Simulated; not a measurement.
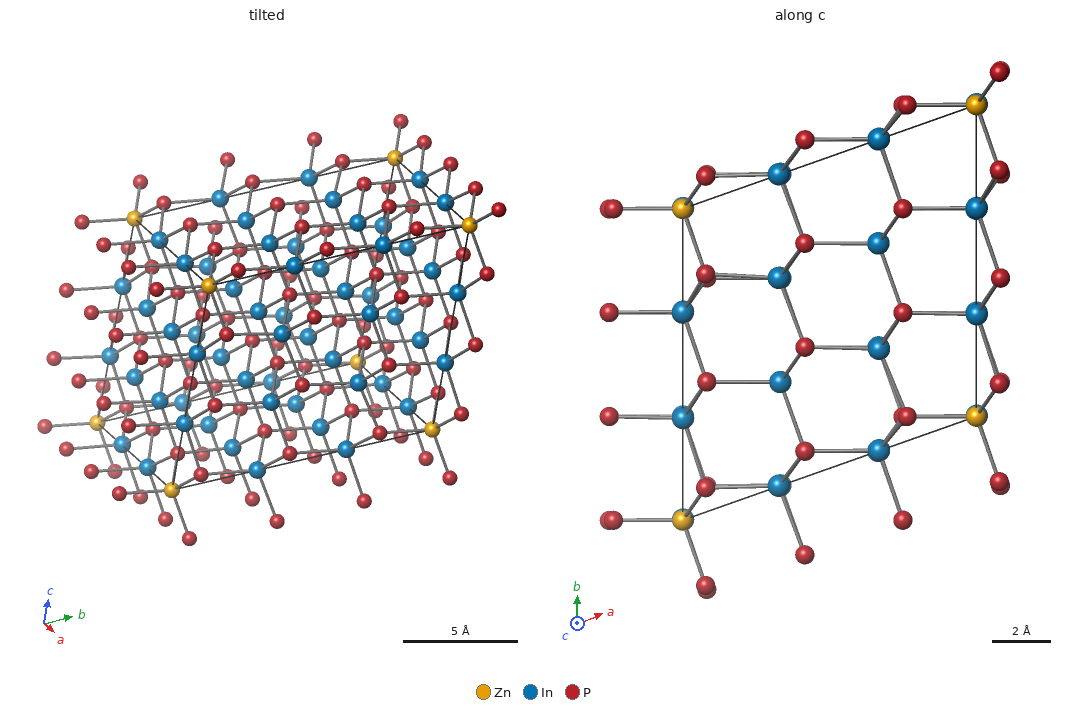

Structure drawing (ball-and-stick), viewed slightly off an axis and along the c axis. The frame is the simulation cell; atoms at its boundary are shown with their periodic copies. Some atoms of the next cells are drawn as well.

Counted as bonded: In–P up to 3.20 Å, P–Zn up to 2.98 Å (cut-off distances).

The composition is ZnIn26P27.

### What is In bonded to?

Each In has four P in a tetrahedral arrangement at about 2.5 Å.

### To which atoms is each Zn bonded?

Four P in a tetrahedral arrangement at about 2.4 Å.

### Describe the connectivity.

The bonds build a three-dimensional framework.

The cell started as a structure as deposited in the Crystallography Open Database, repeated into a supercell with a point defect put in. The atoms were relaxed in a fixed cell with DFT, PBE, plane-wave PAW, scalar-relativistic, frozen cores.

The run behind this (54 atoms in its input) took 9.6 min on 4 threads of Arm Neoverse N1, with a peak memory of 6.5 GiB. The host was shared with other jobs. The program was a development build.
